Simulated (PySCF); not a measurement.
## What a change does: single-point calculation on AlP

System: AlP (F-43m, 2 atoms in the cell).
Method of the first run: Kohn-Sham DFT of a periodic cell in Gaussian orbitals, PBEsol, DZVP-MOLOPT-SR/GTH-PBE, no spin polarisation (PySCF 2.14.0).

The structure derives from an entry of the Crystallography Open Database. Its volume is 0.94 times that of the source entry. Text and figures count atoms from 1; the logs count them from 0 in places.

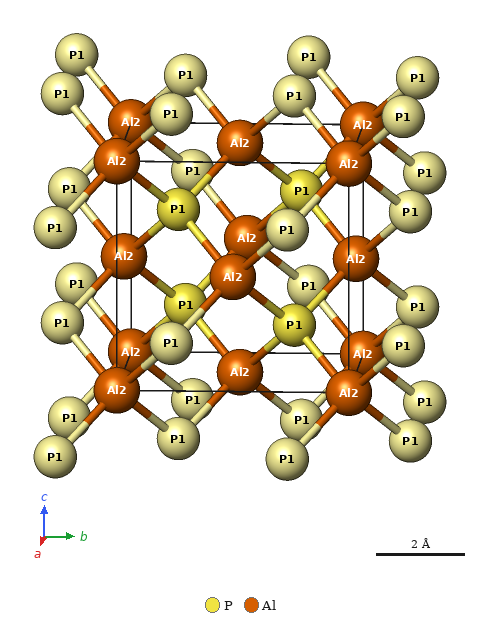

The structure as given in the input (ball-and-stick view of the cell 4 times as large as that of the calculation, set on its symmetry axes, seen at an oblique angle; neighbours outside the cell are drawn fainter; atoms are numbered from 1 in the order of the input). An atom can appear more than once, as a periodic image.

**Input, the first run**
```python
import json
import numpy as np
from pyscf.pbc import gto, scf, dft, df

cell = gto.Cell()
cell.basis = {'Al': 'DZVP-MOLOPT-SR-GTH-q3', 'P': 'DZVP-MOLOPT-SR-GTH-q5'}
cell.pseudo = {'Al': 'GTH-PBE-q3', 'P': 'GTH-PBE-q5'}
cell.fromfile('AlP.xyz')
cell.ke_cutoff = 50  # hartree
cell.exp_to_discard = 0.02
cell.precision = 1e-08
cell.space_group_symmetry = True
cell.symmorphic = False
cell.max_memory = 5880  # MB
cell.verbose = 4
cell.build()

res = {}
kpts = cell.make_kpts([6, 6, 6], space_group_symmetry=True, time_reversal_symmetry=True)
cell.space_group_symmetry = False  # the mesh holds the operations; no search on the supercells of the integral code
mf = dft.KRKS(cell, kpts, xc='pbesol')
mf = mf.multigrid_numint()
mf = mf.smearing(sigma=0.00183747, method='fermi')  # hartree
mf.conv_tol = 1e-07
mf.max_cycle = 60

mf.kernel()
res.update(converged=bool(mf.converged), e_tot=mf.e_tot, nelec=cell.nelectron, nao=cell.nao, mesh=list(map(int, cell.mesh)), a=cell.lattice_vectors().tolist(), coords=cell.atom_coords().tolist(),
           mo_energy=[np.real(x).tolist() for x in mf.mo_energy], mo_occ=[np.real(x).tolist() for x in mf.mo_occ])
res.update(e_free=mf.e_free, e_zero=mf.e_zero)
res.update(kpts=kpts.kpts_scaled_ibz.tolist(), weights=kpts.weights_ibz.tolist())
res['parts'] = {k: float(np.real(v)) for k, v in mf.scf_summary.items() if np.isscalar(v)}
json.dump(res, open('results.json', 'w'))
if not mf.converged:
    raise SystemExit('SCF not converged')

print('levels (eV)')
for i, kp in enumerate(res['kpts'][:40]):
    print('k %7.4f %7.4f %7.4f  ' % tuple(kp), ' '.join('%.3f' % (x * 27.211386) for x in res['mo_energy'][i][:9]))

mf = mf.to_khf()  # unfold to the whole mesh
kpts = mf.kpts
# Mulliken populations
dm, s = np.asarray(mf.make_rdm1()), np.asarray(mf.get_ovlp())
sites = cell.aoslice_by_atom()[:, 2:]
tot = np.einsum('kij,kji->i', dm, s).real / len(kpts)
res['mulliken'] = [cell.atom_charge(i) - tot[a0:a1].sum() for i, (a0, a1) in enumerate(sites)]
print('Mulliken charges', np.round(res['mulliken'], 5))
res['done'] = True
json.dump(res, open('results.json', 'w'))
```

**File AlP.xyz, the first run**
```
2
Lattice="0.0000000000 2.6698619393 2.6698619393 2.6698619393 0.0000000000 2.6698619393 2.6698619393 2.6698619393 0.0000000000" Properties=species:S:1:pos:R:3 pbc="T T T"
P      4.0047929090      4.0047929090      4.0047929090
Al     0.0000000000      0.0000000000      0.0000000000
```

Launched with:
```bash
OMP_NUM_THREADS=4 python -u run.py > log
```

Hardware: 4 threads of Intel Xeon @ 2.50GHz (Skylake/Cascade Lake), 189 GiB of memory available, shared host.

**Output, shortened to warnings, some set-up lines, iterations and results (the first run)**
```
k-points in IBZ                         weights
[...]
cycle= 1 E= -8.68317058653247  delta_E= -0.0422  |g|= 0.257  |ddm|= 10.1
cycle= 2 E= -8.68362828258769  delta_E= -0.000458  |g|= 0.226  |ddm|= 1.24
cycle= 3 E= -8.6852902172567  delta_E= -0.00166  |g|= 0.00392  |ddm|= 0.581
cycle= 4 E= -8.68529121138295  delta_E= -9.94e-07  |g|= 0.000254  |ddm|= 0.0178
cycle= 5 E= -8.68529121508992  delta_E= -3.71e-09  |g|= 5.91e-06  |ddm|= 0.00119
    sigma = 0.00183747  Optimized mu = 0.234916077865  entropy = 1.80969224554e-06
nelec by numeric integration = 8.000000000000668
    Total E(T) = -8.68529121509063  Free energy = -8.68529121841589  E0 = -8.68529121675326
Extra cycle  E= -8.68529121509063  delta_E= -7.12e-13  |g|= 5.47e-06  |ddm|= 2.97e-05
converged SCF energy = -8.68529121509063
levels (eV)
k  0.0000  0.0000  0.0000   -6.185 5.742 5.742 5.742 9.523 10.379 10.379 10.379 15.195
k  0.5000  0.5000  0.0000   -3.596 0.144 3.474 3.474 7.041 8.142 17.494 17.494 18.451
k  0.5000  0.5000  0.5000   -4.327 -0.171 4.940 4.940 8.729 10.609 10.609 15.278 18.173
k  0.6667  0.6667 -0.0000   -4.576 1.576 3.872 3.872 7.796 9.014 14.598 14.598 16.715
k  0.6667  0.6667  0.3333   -3.779 0.610 1.851 4.162 8.472 12.386 13.735 14.108 15.332
k  0.6667  0.6667  0.6667   -4.998 1.139 5.094 5.094 8.983 10.888 10.888 14.355 15.909
k  0.8333  0.5000  0.3333   -3.549 0.460 2.545 2.801 8.960 10.234 13.858 14.354 17.606
k  0.8333  0.5000  0.5000   -3.853 0.589 2.716 3.752 7.845 9.743 14.730 14.803 17.936
k  0.8333  0.6667  0.3333   -3.777 0.480 2.330 3.563 9.772 10.943 13.023 13.961 15.172
k  0.8333  0.6667  0.5000   -4.308 1.117 2.819 4.004 9.570 10.867 11.497 14.326 16.140
k  0.8333  0.8333  0.0000   -5.756 4.023 4.925 4.925 9.348 10.892 11.801 11.801 13.885
k  0.8333  0.8333  0.1667   -5.057 1.965 4.310 4.471 9.159 11.063 11.839 12.397 15.944
k  0.8333  0.8333  0.3333   -4.204 0.232 3.595 4.455 9.071 11.067 11.859 13.570 17.462
k  0.8333  0.8333  0.5000   -4.448 0.673 3.337 4.870 9.574 11.071 11.561 13.962 15.043
k  0.8333  0.8333  0.6667   -5.351 2.560 3.961 5.429 10.327 10.946 11.183 12.378 13.801
k  0.8333  0.8333  0.8333   -5.864 3.779 5.483 5.483 9.618 10.847 10.847 11.796 14.825
Mulliken charges [-0.44005  0.44005]
```

The input of the second run differs as follows (lines with − go, lines with + come):
```diff
+cell.a = '''
+  0.0000000000    2.7072075025    2.7072075025
+  2.7072075025    0.0000000000    2.7072075025
+  2.7072075025    2.7072075025    0.0000000000'''
+cell.atom = '''
+P    4.0608112538    4.0608112538    4.0608112538
+Al   0.0000000000    0.0000000000    0.0000000000'''
+cell.unit = 'A'
-cell.fromfile('AlP.xyz')
-cell.max_memory = 5880  # MB
+cell.max_memory = 2940  # MB
-kpts = cell.make_kpts([6, 6, 6], space_group_symmetry=True, time_reversal_symmetry=True)
+kpts = cell.make_kpts([8, 8, 8], space_group_symmetry=True, time_reversal_symmetry=True)
```

How does the second run compare with the first run?

With the same functional and potentials, the second run lies 37.3 meV per atom lower. The gap on the mesh goes from 1.30 to 1.39 eV. The volume per atom goes from 19.03 to 19.84 Å³. The number of SCF iterations is the same. The irreducible k-points go from 16 to 29.

**Output, shortened to warnings, some set-up lines, iterations and results (the second run)**
```
k-points in IBZ                         weights
[...]
cycle= 1 E= -8.68581062890264  delta_E= -0.0665  |g|= 0.352  |ddm|= 13.4
cycle= 2 E= -8.68617374249805  delta_E= -0.000363  |g|= 0.322  |ddm|= 1.71
cycle= 3 E= -8.68803253845732  delta_E= -0.00186  |g|= 0.0065  |ddm|= 0.811
cycle= 4 E= -8.68803404718302  delta_E= -1.51e-06  |g|= 0.000349  |ddm|= 0.0281
cycle= 5 E= -8.68803405110087  delta_E= -3.92e-09  |g|= 8.13e-06  |ddm|= 0.00159
    sigma = 0.00183747  Optimized mu = 0.221501718742  entropy = 3.86729337332e-07
nelec by numeric integration = 8.000000000002832
    Total E(T) = -8.68803405110119  Free energy = -8.68803405181179  E0 = -8.68803405145649
Extra cycle  E= -8.68803405110119  delta_E= -3.13e-13  |g|= 7.85e-06  |ddm|= 4.07e-05
converged SCF energy = -8.68803405110119
levels (eV)
k  0.0000  0.0000  0.0000   -6.354 5.320 5.320 5.320 8.743 9.904 9.904 9.904 14.791
k  0.5000  0.5000  0.0000   -3.916 -0.123 3.141 3.141 6.715 7.749 16.716 16.716 17.883
k  0.5000  0.5000  0.5000   -4.604 -0.394 4.543 4.543 8.155 10.186 10.186 14.668 17.676
k  0.6250  0.6250  0.0000   -4.502 0.712 3.360 3.360 7.130 8.225 14.736 14.736 16.847
k  0.6250  0.6250  0.6250   -4.997 0.351 4.629 4.629 8.298 10.346 10.346 14.104 16.048
k  0.7500  0.3750  0.3750   -3.946 0.184 1.717 3.526 7.651 10.563 14.156 14.444 15.177
k  0.7500  0.5000  0.2500   -3.861 0.307 1.977 2.355 9.590 11.486 11.829 11.930 16.879
k  0.7500  0.7500  0.0000   -5.449 2.382 3.979 3.979 8.116 9.674 12.544 12.544 14.181
k  0.7500  0.7500  0.2500   -4.337 0.288 2.539 3.717 8.043 10.809 12.449 12.673 16.967
k  0.7500  0.7500  0.3750   -4.245 0.177 2.084 3.995 8.399 11.632 12.242 13.238 15.186
k  0.7500  0.7500  0.5000   -4.743 0.870 2.357 4.457 9.098 11.507 11.657 12.247 13.672
k  0.7500  0.7500  0.7500   -5.680 2.051 4.867 4.867 8.692 10.532 10.532 12.461 14.633
k  0.8750  0.5000  0.3750   -3.889 0.056 2.547 2.694 7.863 8.974 14.328 14.885 16.835
k  0.8750  0.5000  0.5000   -4.063 0.162 2.612 3.294 7.231 8.636 14.966 15.038 17.290
k  0.8750  0.6250  0.2500   -4.141 0.396 1.811 3.402 9.158 11.052 11.863 13.710 14.719
k  0.8750  0.6250  0.3750   -4.010 0.256 1.974 3.058 8.665 10.731 12.064 14.200 15.202
k  0.8750  0.6250  0.5000   -4.390 0.616 2.703 3.237 8.235 9.363 12.413 14.668 16.446
k  0.8750  0.6250  0.6250   -4.908 1.263 3.345 3.710 8.003 9.484 12.619 13.025 16.237
k  0.8750  0.7500  0.3750   -4.281 -0.007 2.619 3.772 9.261 9.954 12.447 13.245 14.966
k  0.8750  0.7500  0.5000   -4.630 0.585 2.754 3.971 9.275 10.232 11.621 12.636 15.577
k  0.8750  0.7500  0.6250   -5.256 1.743 3.336 4.376 9.162 10.368 10.996 12.259 14.506
k  0.8750  0.8750  0.0000   -6.122 4.193 4.825 4.825 9.276 9.861 10.731 10.731 13.765
k  0.8750  0.8750  0.1250   -5.728 2.639 4.445 4.522 9.062 10.218 11.353 11.430 13.975
k  0.8750  0.8750  0.2500   -5.089 0.917 4.066 4.234 8.848 10.328 11.275 12.106 15.811
k  0.8750  0.8750  0.3750   -4.537 -0.171 3.681 4.258 8.747 10.104 10.889 13.740 16.830
k  0.8750  0.8750  0.5000   -4.676 0.082 3.521 4.499 8.927 10.209 10.723 13.886 15.420
k  0.8750  0.8750  0.6250   -5.321 1.456 3.666 4.869 9.319 10.541 10.710 12.399 13.811
[...]
```

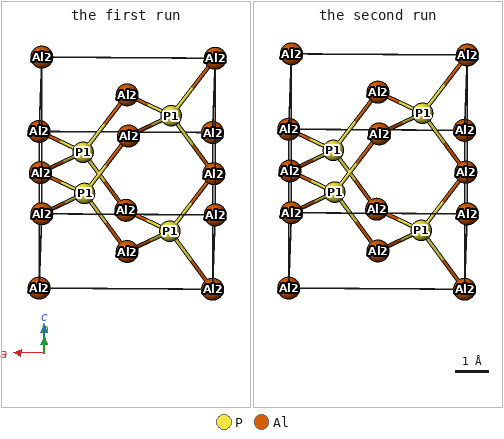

The two input geometries at one scale (ball-and-stick view of the cell 4 times as large as that of the calculation, set on its symmetry axes, seen at an oblique angle). The atoms keep their places relative to the cell (all moves are under 0.005 Å). The drawn cell changes as follows: a = b = c 5.340 → 5.414 Å (+1.4 %); the volume changes by +4.3 %. Among the contacts that change: P1–Al2 2.312 → 2.345 Å.

**The two runs side by side**

| quantity | the first run | the second run |
| --- | --- | --- |
| outcome | converged | converged |
| free energy per atom (eV) | −118.1694 | −118.2067 |
| gap on the mesh (eV) | 1.30 | 1.39 |
| volume per atom (Å³) | 19.03 | 19.84 |
| SCF iterations | 5 | 5 |
| irreducible k-points | 16 | 29 |
| basis functions | 26 | 26 |
